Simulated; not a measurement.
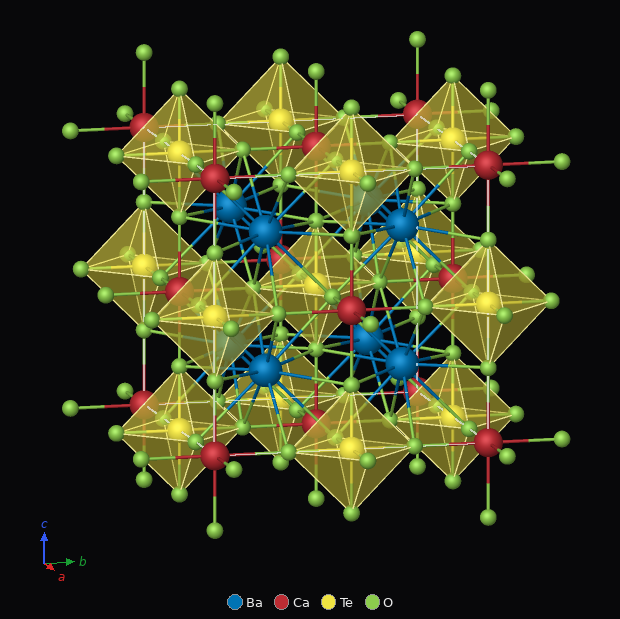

Shown here is a polyhedral view of the crystal, taken slightly off an axis. The parallelepiped is the conventional unit cell. Some atoms of the next cells are drawn as well.

Cell constants: a = 8.487 Å, b = 8.487 Å, c = 8.487 Å, α = 90.00°, β = 90.00°, γ = 90.00°.

The composition is Ba2CaTeO6.

### Which of the Bravais lattices applies?

Face-centred cubic.

### State the space group and its number.

Fm-3m (No. 225), with Ba on 8c, Ca on 4a, Te on 4b and O on 24e.

### Which prototype does it follow?

Double perovskite (elpasolite, K₂NaAlF₆ type).

Its origin is a structure as deposited in the Crystallography Open Database. The structure drawn was relaxed with the program, DFT PBE, scalar-relativistic, plane waves, PAW.

Cost: the PBE cell relaxation behind this (10 atoms in its input) needed 36 s of wall time on one thread of Arm Neoverse V2, with a peak memory of 0.5 GiB. The host was shared with other jobs. The program was a development build.
